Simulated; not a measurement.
Given this structure:

```
Si Ni
1.0
     5.08783    0.00000    0.00000
     0.00000    3.35777    0.00000
     0.00000    0.00000    5.52783
Si Ni
4 4
Direct
  0.32143 0.75000 0.08656
  0.17857 0.25000 0.58656
  0.82143 0.75000 0.41344
  0.67857 0.25000 0.91344
  0.00930 0.25000 0.18739
  0.49070 0.75000 0.68739
  0.50930 0.25000 0.31261
  0.99070 0.75000 0.81261
```

Before looking at a picture, describe the arrangement of atoms.

Answer. The solid is SiNi. Its lattice is primitive orthorhombic, its space group Pnma (No. 62). With Z = 4, the cell contains 4 Si, 4 Ni. Each Si has six Ni at 2.26 to 2.38 Å. The coordination shell of Ni holds six Si at 2.26 to 2.38 Å. Some metal-metal contacts may not be counted. The bonds build a three-dimensional framework.

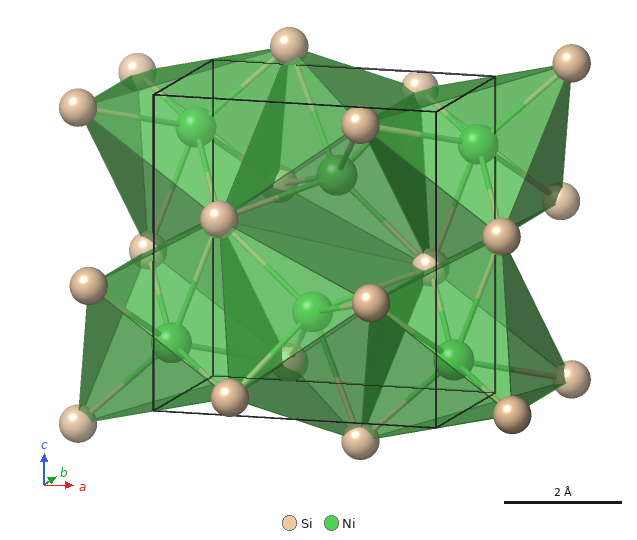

We look at a polyhedral model of the crystal slightly off an axis. The outline marks the conventional unit cell. Some neighbours outside the box are added. Colours: silicon light orange, nickel green.

It goes back to a structure based on an entry of the Crystallography Open Database. A relaxation with DFT PBEsol, scalar-relativistic, plane waves, PAW gave the geometry drawn.

Timing: a run of the PBEsol cell relaxation behind this (8 atoms in its input) needed 1.9 min of wall time on 2 threads of Arm Neoverse V2, with a peak memory of 0.69 GiB. Launch command: `dft run input.yaml --threads 2 --pin off --max-ram 5120MiB --backend cpu --events-out ev --progress --plain --runs-dir out`. The host was shared, and the program was a development build.
